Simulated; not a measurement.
# LaNi₂Ge₂: what the electrons do

Space group I4/mmm; the calculation finds a residual pressure of about −3 GPa at this fixed cell; computed without spin polarisation. The cell comes from a database of computed structures, not from a measurement.

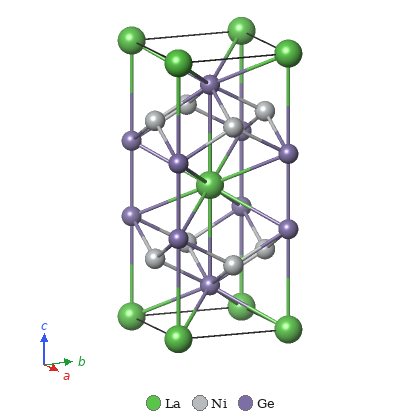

The conventional cell.

```
La Ni Ge
1.0
     4.18433    0.00000    0.00000
     0.00000    4.18433    0.00000
     0.00000    0.00000    9.88155
La Ni Ge
2 4 4
Direct
  0.00000 0.00000 0.00000
  0.50000 0.50000 0.50000
  0.50000 0.00000 0.25000
  0.00000 0.50000 0.75000
  0.00000 0.50000 0.25000
  0.50000 0.00000 0.75000
  0.50000 0.50000 0.13661
  0.00000 0.00000 0.63661
  0.00000 0.00000 0.36339
  0.50000 0.50000 0.86339
```

The calculation used DFT PBEsol, scalar-relativistic, plane waves, PAW.

Core electrons are frozen (PAW), so the maps are meaningful between the atoms, not at the nuclei.

Part 1: Bonding charge

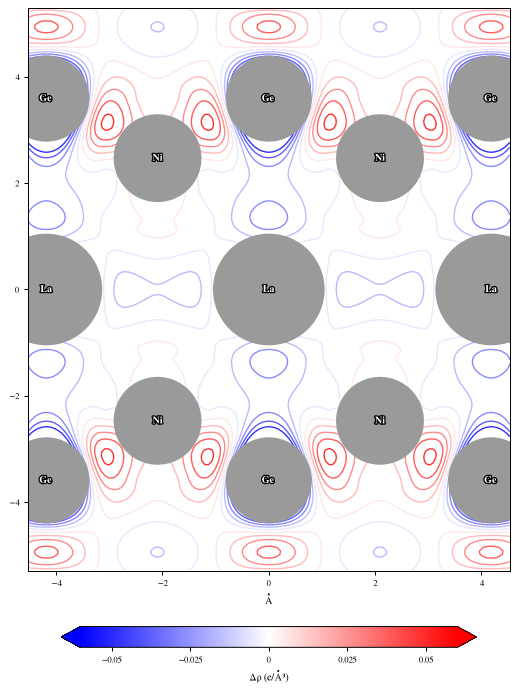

Density of the crystal less the sum of free-atom densities: a map on the (010) plane of the conventional cell, with grey discs over the atomic cores. Cores are masked to 1.0 Å (La), 0.8 Å (Ni) and 0.8 Å (Ge).

> What does the deformation density say about the bonding?

Ge–Ni (2.37 Å): Δρ is +0.05 e/Å³ at the midpoint.
- Ge–Ge (2.70 Å): Δρ is +0.04 e/Å³ at the midpoint.
- Ni–Ni (2.96 Å): Δρ is +0.006 e/Å³ at the midpoint (this contact isn't in the plane drawn).
- La–Ni (3.24 Å): Δρ is about zero at the midpoint.
- Over the whole cell, outside the masked cores, the largest gain, 0.05 e/Å³, lies 1.1 Å from a nickel nucleus and 1.2 Å from a germanium one, and the largest loss lies at the edge of the masked core of Ge.
- The rearranged charge, half the integral of |Δρ|, is about 0.13 e an atom.
- Bader charges: La +1.44, Ni −0.35 and Ge −0.37 e. Among metals such charges hang on how the charge between the atoms is shared out.

Part 2: States by energy

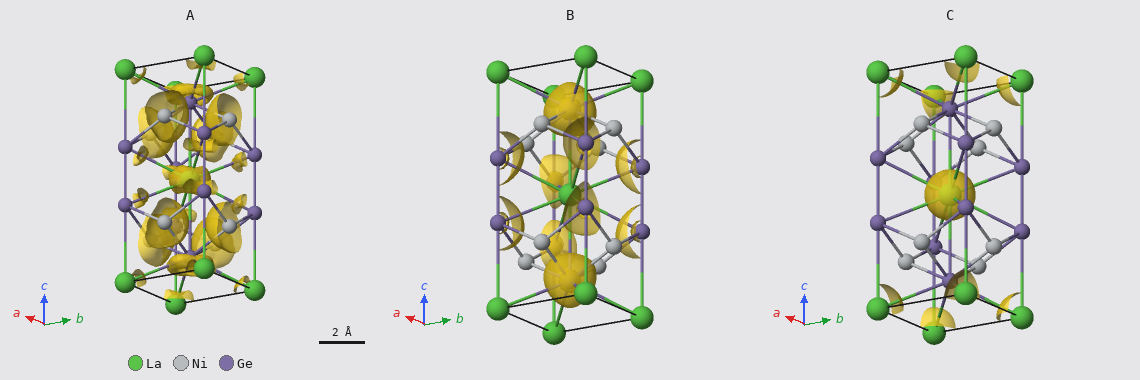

LaNi₂Ge₂: densities of the states in three energy windows, as isosurfaces (each at a level of its own) in the conventional cell.

> Match the panels to the energy ranges (zero at the Fermi level): −16.3 to −15.7 eV, −10.9 to −7.3 eV and −1.2 to 0.0 eV.

Panel A: −1.2 to 0.0 eV, the filled states just under the Fermi level, mainly Ni 3d (60 %), Ge 4p (20 %) and La 5d (15 %).
Panel B: −10.9 to −7.3 eV, a separate group of bands, mainly Ge 4s (60 %), Ni 4s (10 %) and La 5d (10 %).
Panel C: −16.3 to −15.7 eV, a separate group of bands (semicore or deep states), mainly La 5p (95 %).
The characters are Löwdin shares on a minimal set of atomic orbitals.

Part 3: Moving an atom

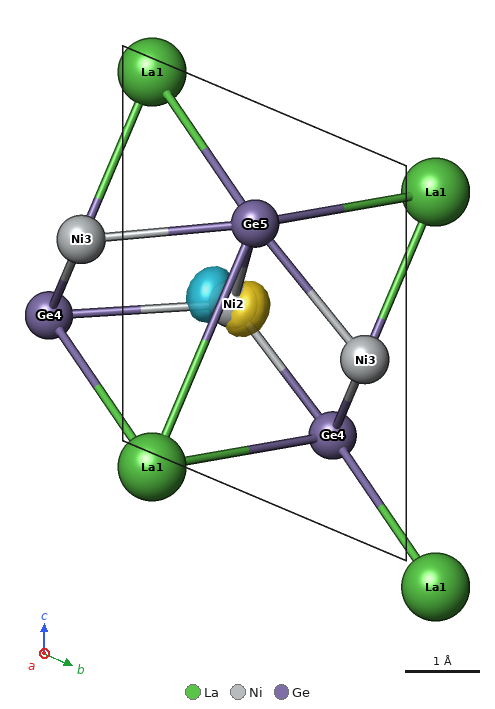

LaNi₂Ge₂: one atom of the 5-atom cell (and its periodic copies) was moved a little. Density after less density before, yellow at +5 and cyan at −5 e/Å³, seen along the a axis; cell a = 4.18 Å, b = 4.18 Å, c = 5.76 Å, α = 111.30°, β = 111.30°, γ = 90.00°. The lobes lie largely inside the PAW sphere, where the density is a smoothed one.

> Which atom moved, and which way?

Ni2 moved towards the yellow lobe, down and to the right in the picture. In the run the shift was 0.15 Å along [0 1 0] in the axes of the cell drawn.

> How much does the computed force on the atom change?

The force on it changes by 0.91 eV/Å along the move, against it: a stiffness of about 6.1 eV/Å² for this sublattice shift.

Part 4: Taking out a sublattice

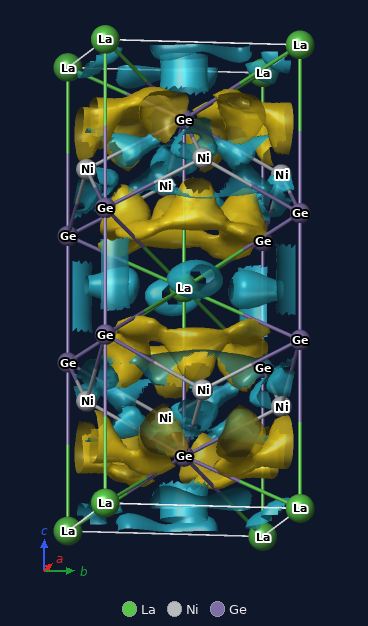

Density of the crystal less the densities of its La sublattice and of the rest (Ni and Ge), each computed alone with the atoms in place (the rest with spin, the La sublattice without): yellow surfaces at +0.02 and cyan ones at −0.02 e/Å³, in the conventional cell seen at an oblique angle (the regions close to the nuclei are left out). Cores are masked to 1.0 Å (La), 0.8 Å (Ni) and 0.8 Å (Ge).

> Which way does charge flow, and where does it go?

Over the whole cell, outside the masked cores, the largest gain, 0.04 e/Å³, lies 1.1 Å from a nickel nucleus, and the largest loss lies at the edge of the masked core of Ge.
- About 0.6 e is rearranged for each La atom.
- By Bader's partition La carries +1.44 e, so it gives electrons to the rest. Among metals such charges hang on how the charge between the atoms is shared out.

> What is E(crystal) − E(La sublattice) − E(rest) for each La atom?

E(crystal) − E(La sublattice) − E(rest) is −6.5 eV for each La atom (negative: bound). The references are the frozen sublattices, not the elements, so this isn't a formation energy. A moment in a sublattice run without spin would make it less negative.

Part 5: Change of volume

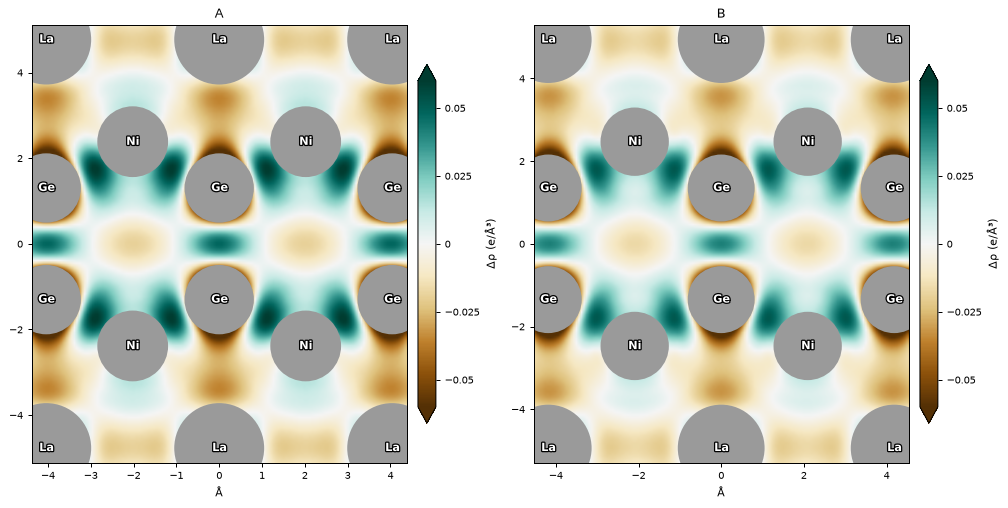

LaNi₂Ge₂: deformation density on the (010) plane of the conventional cell at two volumes, with the same fractional coordinates and one colour scale. Grey discs cover the cores. Panel A has 90 % of the volume of panel B.

> How do bonds, bonding charge and pressure respond to this change of volume?

From B to A, Ge–Ni goes from 2.37 to 2.29 Å, and Δρ at its midpoint from +0.05 to +0.06 e/Å³.
- From B to A, Ge–Ge goes from 2.70 to 2.61 Å, and Δρ at its midpoint from +0.04 to +0.05 e/Å³.
- The pressure is −3 GPa in B and 13 GPa in A.
- The rearranged charge is 0.13 e an atom in B and 0.13 e in A.
- The scaled cell isn't relaxed: forces reach 0.7 eV/Å.

Part 6: Putting it together

The two pressures give a mean stiffness −ΔP/Δln V of about 147 GPa over this range, with the atoms held at their fractional positions.

Run times: 36 s (base cell), 12 s (state densities), 80 s (moved atom), 45 s (the rest), 3.4 s (sublattice La) and 32 s (scaled cell), on 2 threads of Arm Neoverse V2 (shared host).
